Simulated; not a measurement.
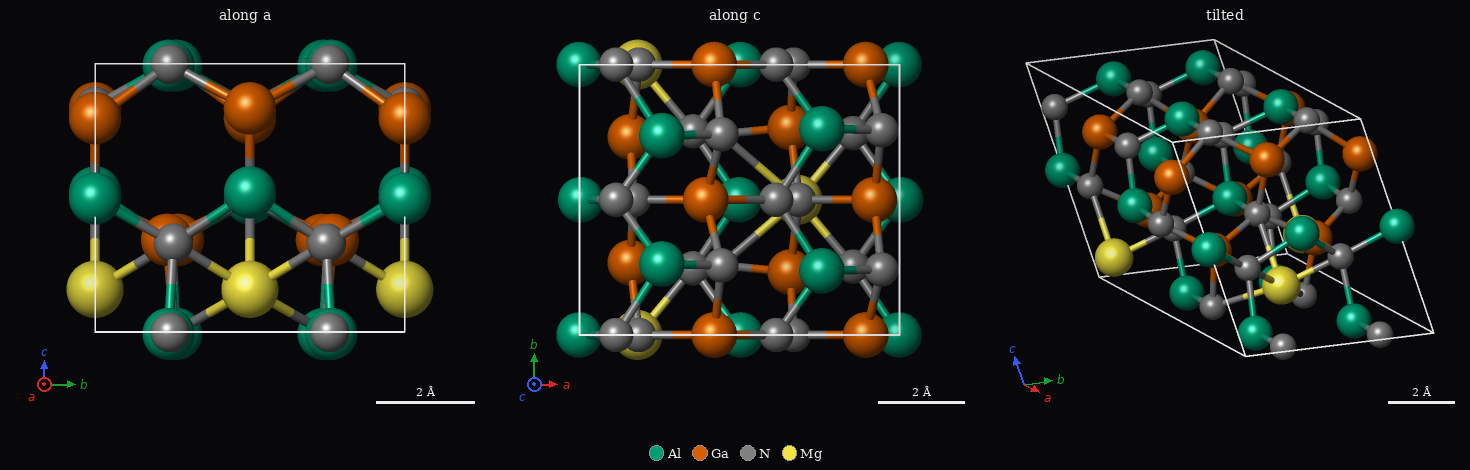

Structure drawing (ball-and-stick), viewed along the a axis, along the c axis and slightly off an axis. One conventional unit cell is outlined, and atoms on its boundary appear in each equivalent place.

The composition is MgAl4Ga4N8.

Question: What surrounds each Ga atom?

Answer: Four N in a distorted tetrahedral arrangement at about 1.8 to 2.1 Å.

Question: How is Al coordinated?

Answer: Four N in a distorted tetrahedral arrangement at about 1.8 to 2.0 Å.

Question: What kind of network do the bonds form?

Answer: The bonds build a three-dimensional framework.

The structure comes from a structure listed in the Materials Project, repeated into a supercell with a point defect put in. Later steps of the study changed the cell or its atoms. The atoms were relaxed in a fixed cell with the program, DFT PBE, scalar-relativistic, plane waves, PAW.

The PBE relaxation behind this (17 atoms in its input) took 8 s on 4 threads of Intel Xeon 6975P-C (Granite Rapids), with a peak memory of 0.63 GiB. The host was shared with other jobs. The program was a development build.
